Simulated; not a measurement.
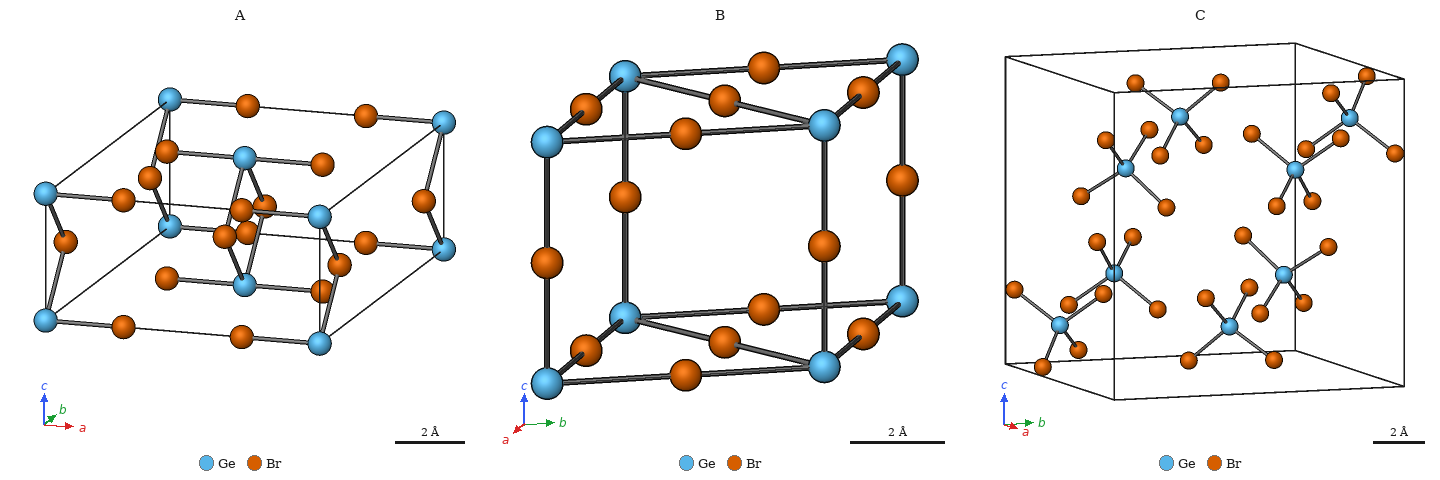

Three structures of GeBr$_{4}$, each relaxed to rest (conventional cells in solid outline, small ones repeated, each panel with its own scale). Method: DFT PBE, scalar-relativistic, plane waves, PAW, without spin polarisation.

Question: Give the type and space group of each panel.

Answer: A: 10 atoms a cell on a base-centred orthorhombic lattice, Cmmm; B: 5 atoms a cell on a primitive hexagonal lattice, P6/mmm; C: 40 atoms a cell on a primitive cubic lattice, Pa-3.

Question: Rank them by energy, lowest first.

Answer: C, then A (+263 meV/atom) and B (+583 meV/atom), energies at zero smearing.

Question: Collect the results in a table.

Answer:
| panel | structure | E − E(lowest) (meV/atom) | volume (Å³/atom) | gap (eV) |
| --- | --- | --- | --- | --- |
| C | Pa-3 | 0 | 45.1 | 2.95 |
| A | Cmmm | 263 | 36.2 | 0.49 |
| B | P6/mmm | 583 | 34.5 | metal |

Some of these may be structure types tried for this composition rather than known phases, and the most stable form need not be among them. Gaps are taken on the k-mesh, the band path or extra points of each run.

Cost: 3 timed runs behind this (PBE cell relaxation; inputs of 5 to 40 atoms) took 38 s to 5 min of wall time each, on 1 to 4 threads of Arm Neoverse V1 or Arm Neoverse V2. The hosts were shared with other jobs. The program was a development build.
